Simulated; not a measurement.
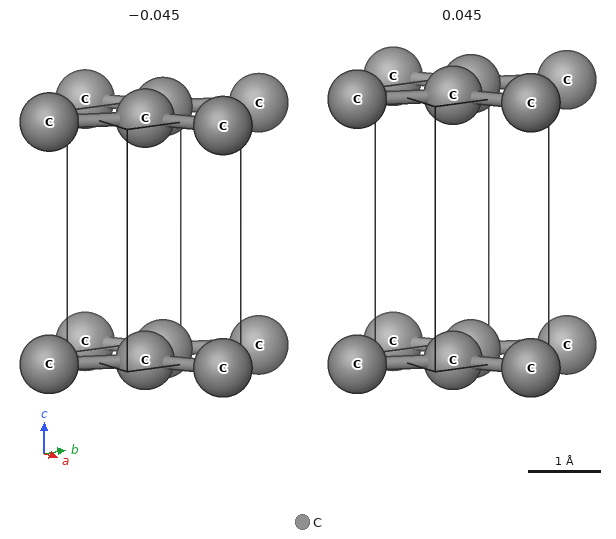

Solid C (set up in P6/mmm), under strain along c alone (the other axes held, atoms fixed by symmetry), with energies (extrapolated to zero smearing) counted from the relaxed crystal, which is the row at zero. The picture shows the first and the last member. The picture is a ball-and-stick view of the cell of the calculation, seen slightly off an axis.

Computed with an electronic-structure code: DFT PBE+D3(BJ), scalar-relativistic, plane waves, PAW. Set-up: plane-wave cutoff 420 eV; k-point mesh 24 × 24 × 14; occupations gaussian; smearing width 0.1 eV; no spin polarisation.

```
strain  energy (meV/atom)  a (Å)  c (Å)
−0.045               2.59  2.465  3.407
 −0.03                  ?      ?      ?
−0.015               0.29  2.465  3.514
   0.0               0.00  2.465  3.567
 0.015               0.12  2.465  3.621
  0.03               0.58  2.465  3.674
 0.045               1.29  2.465  3.728
```

One row is withheld. What does the calculation give there?

Answer. A parabola through three neighbouring rows (−0.045, −0.015, 0.0) gives, with Lagrange weights, (0.3333)(2.59) + (1.0000)(0.29) + (−0.3333)(0.00) = 1.15 meV/atom. The calculation gives 1.12 meV/atom (a = 2.465 Å, c = 3.460 Å). The estimate is 0.03 meV/atom too high.

The whole series:

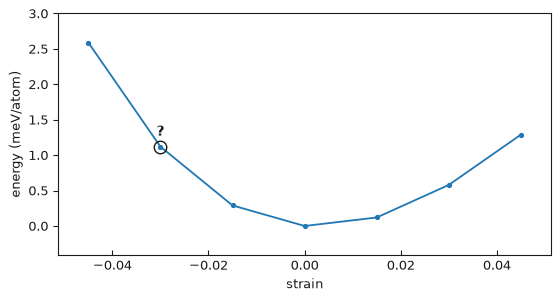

Time and hardware: 7 of the runs behind this (PBE+D3(BJ) single point; inputs of 2 atoms) took 2.8 to 4.3 s of wall time each (median 3 s), on one thread of AMD EPYC 7R43 (Zen 3) or Intel Xeon 6975P-C (Granite Rapids). Launch command: `dft run input.yaml --threads 1 --pin off --max-ram 2560MiB --backend cpu --events-out ev --progress --plain --runs-dir out`. The hosts were shared, so the times are rough. The program was a development build.
